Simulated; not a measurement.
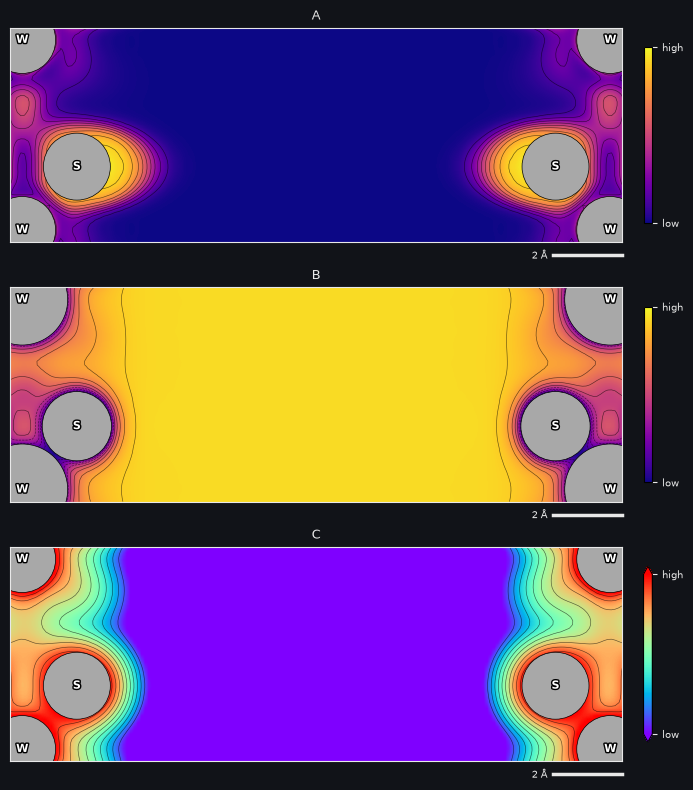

WS₂: 3 fields on the (110) plane of the conventional cell, with unlabelled colour scales. Grey discs cover the atomic cores.

Space group P-6m2; a cell that goes back to a database of computed crystals (as listed there, or changed since), not necessarily the ambient phase.

Level of theory: DFT PBE+D3(BJ), scalar-relativistic, plane waves, PAW.

```
W S
1.0
     3.15972    0.00000    0.00000
    -1.57986    2.73639    0.00000
     0.00000    0.00000   16.93946
W S
1 2
Direct
  0.33333 0.66667 0.00000
  0.66667 0.33333 0.90696
  0.66667 0.33333 0.09304
```

Match the panels to the quantities (electron localisation function, electrostatic potential energy of an electron and valence pseudo-density).

Panel A: electron localisation function. Panel B: electrostatic potential energy of an electron (low next to the atoms, rising into the space between them). Panel C: valence pseudo-density. From the grid: W–S (2.41 Å): the density is about 0.63 e/Å³ at the midpoint; the ELF peaks at about 0.85 in the valence shell of S, 0.8 Å from its nucleus, and is about 0.50 at the midpoint.

Timing: the PBE+D3(BJ) relaxation behind this (3 atoms in its input) took 9.5 s on one thread of Intel Xeon 6975P-C (Granite Rapids), with a peak memory of 0.44 GiB. The command was `dft run input.yaml --threads 1 --pin off --max-ram 2048MiB --backend cpu --events-out ev --progress --plain --runs-dir out`. The host was shared, and the program was a development build.
